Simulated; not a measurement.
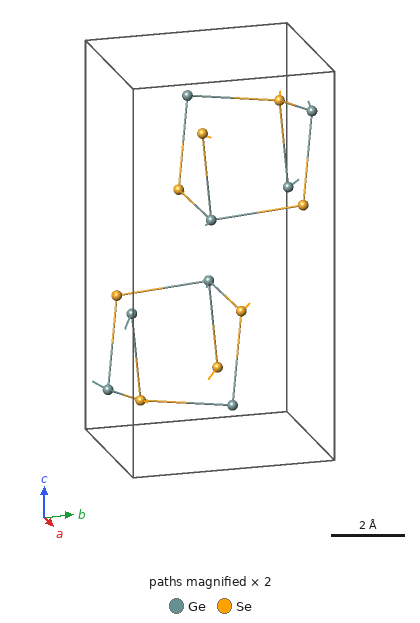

Molecular dynamics of a 16-atom cell of GeSe (set up in Pnma), 27 fs long. Lines trace each atom's path, in the colour of its element; spheres stand at the starting positions. The excursions are magnified 2 times. Seen slightly off an axis in the simulation cell.

All numbers below come from DFT PBE+D3(BJ), scalar-relativistic, plane waves, PAW. Set-up: plane-wave cutoff 420 eV; k-point mesh 2 × 2 × 1; Fermi-Dirac smearing 0.155 eV; volume 1.06 times that of the reference cell; constant energy (NVE); velocities drawn for 1800 K; time step 1.5 fs.

What do the traces tell about the motion?

Answer. In the second half of the run the atoms are, in the root-mean-square, this far from where they began (common drift taken out): Ge 0.16 Å, Se 0.14 Å. The run lasts only 27 fs, too short to tell vibration from diffusion. Over the second half the temperature averages 1545 K (spread ±97 K). The potential energy still changes at the end, so equilibrium isn't shown. The potential energy in the second half lies on average 30.9 meV per atom above the first frame. The mean pressure there is −0.8 GPa.

The run took of the order of 5 core-minutes on a shared host.
